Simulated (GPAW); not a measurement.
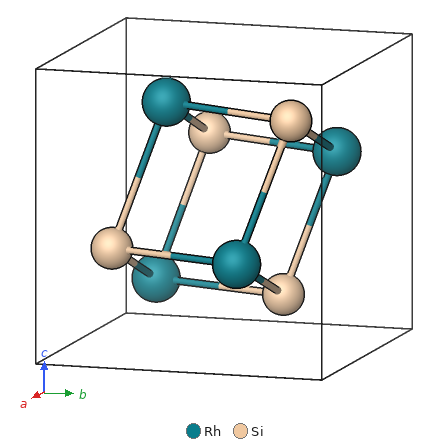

System: SiRh, space group P2_13 (No. 198). The picture shows the conventional cell.

The given structure:
```
Rh Si
1.0
     4.68608    0.00000    0.00000
     0.00000    4.68608    0.00000
     0.00000    0.00000    4.68608
Rh Si
4 4
Direct
  0.15329 0.15329 0.15329
  0.34671 0.84671 0.65329
  0.65329 0.34671 0.84671
  0.84671 0.65329 0.34671
  0.84190 0.84190 0.84190
  0.65810 0.15810 0.34190
  0.34190 0.65810 0.15810
  0.15810 0.34190 0.65810
```

Method: PAW DFT in plane waves, on a grid or in atomic orbitals, no spin polarisation; energies at scaled volumes of the given cell, shape and fractions fixed, counted from the fit's minimum, third-order Birch-Murnaghan fit (GPAW 26.7.0). Level: PBE with D3(BJ).

- k mesh: 4×4×4
- occupations: Fermi–Dirac
- smearing width: 0.05 eV
- potentials: GPAW PAW data sets (gpaw data 1.2.1)
- wave cutoff: 600 eV
- program settings: basis pw

Predict the energy and pressure against volume. The volume takes the values 12.09, 12.35, 12.61, 12.86, 13.12, 13.38, 13.63 Å³/atom.

A third-order Birch–Murnaghan fit gives V0 = 12.86 Å³/atom, B0 = 242 GPa and B′ = 4.8. The energy is 38.97 meV/atom at volume 12.09 Å³/atom and 31.63 meV/atom at 13.63 Å³/atom; the lowest computed point is at volume 12.86 Å³/atom (0.00 meV/atom). The pressure falls from 17.26 GPa at volume 12.09 Å³/atom to −12.34 GPa at 13.63 Å³/atom, and changes sign near 12.86 Å³/atom.

| volume (Å³/atom) | energy (meV/atom) | pressure (GPa) |
| --- | --- | --- |
| 12.09 | 38.97 | 17.26 |
| 12.35 | 16.53 | 10.80 |
| 12.61 | 3.90 | 5.03 |
| 12.86 | 0.00 | −0.10 |
| 13.12 | 3.88 | −4.66 |
| 13.38 | 14.68 | −8.73 |
| 13.63 | 31.63 | −12.34 |

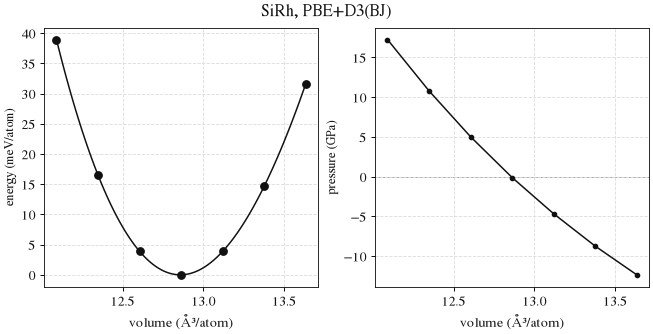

Caveats: shape and atomic fractions are frozen while scaling, which makes layered, chain and framework solids too stiff.

Timing: the PBE+D3(BJ) equation of state behind this (8 atoms in its input) took 17 min of wall time on one thread of Arm Neoverse N1. The host was shared, so the time is rough.
